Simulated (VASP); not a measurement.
System: rocksalt MgTe, space group Fm-3m (No. 225), 2 atoms in the primitive cell.

Space group Fm-3m (No. 225). a = 5.945 Å, b = 5.945 Å, c = 5.945 Å, α = 90.00°, β = 90.00°, γ = 90.00°
```json
{"atom": "Te", "site": "4b", "symmetry": "m-3m", "x": "0.5000", "y": "0.0000", "z": "0.0000"}
{"atom": "Mg", "site": "4a", "symmetry": "m-3m", "x": "0.0000", "y": "0.0000", "z": "0.0000"}
```

Level of theory: PBE0, VASP PAW PBE potentials, release 64 (Te, Mg), no spin polarisation, no spin-orbit coupling, 6×6×6 k mesh, 520 eV cutoff, Gaussian smearing of 0.02 eV; code VASP 6.6.1.

What does the calculation give for the electronic structure? The path is Γ–X–W–K–Γ–L–U–W–L–K|U–X.

A semiconductor. The gap along this path is 1.68 eV and indirect, from the valence-band top between K and Γ to the conduction-band bottom at X; the smallest direct gap is 3.54 eV, at Γ. At Γ the top valence band lies only 0.01 eV lower. The direct gaps are 3.70 eV at X, 4.66 eV at K and 3.54 eV at Γ.

The PAW data sets were made with another functional. Spin-orbit coupling is left out, which matters for Te. The k mesh is thin for exact exchange. The usual form of MgTe is wurtzite or NiAs-type. The cell was derived from a database entry in an earlier step, so it needn't be the measured one.

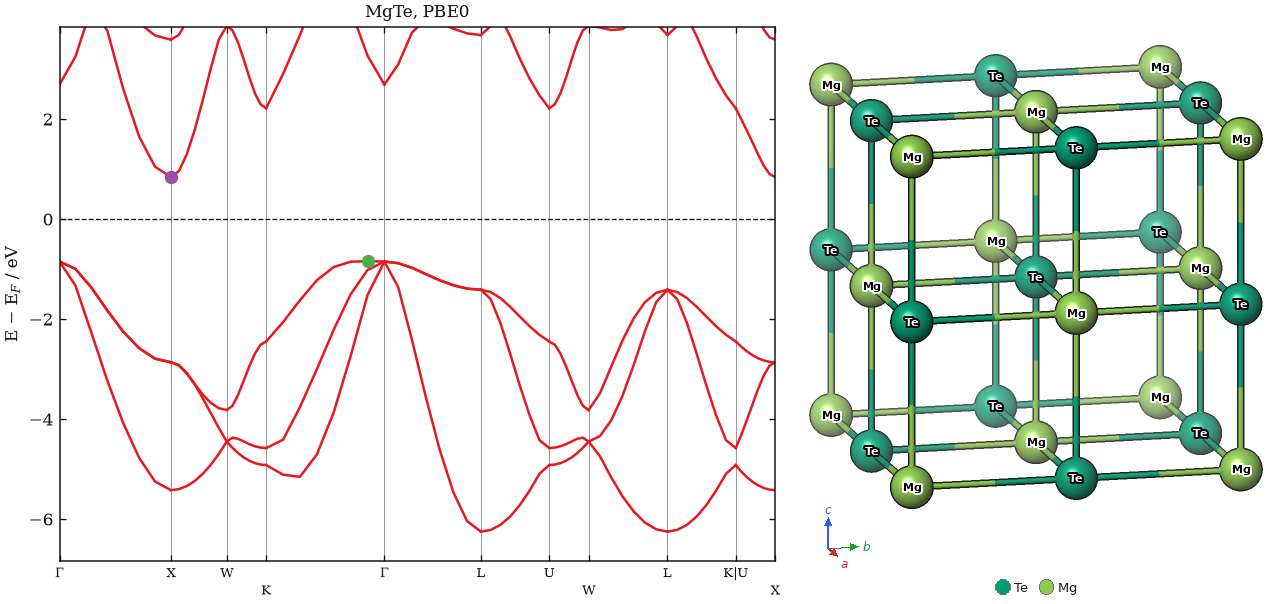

Band structure, beside the structure. Energies are counted from the Fermi level, put mid-gap where there is a gap.

The PBE0 band structure behind this (2 atoms in its input) needed 13 min of wall time on one MPI rank of Intel Xeon 6975P-C (Granite Rapids). Launch command: `mpirun -np 1 vasp_std > vasp.out`. The host was shared with other jobs, which can slow a run.
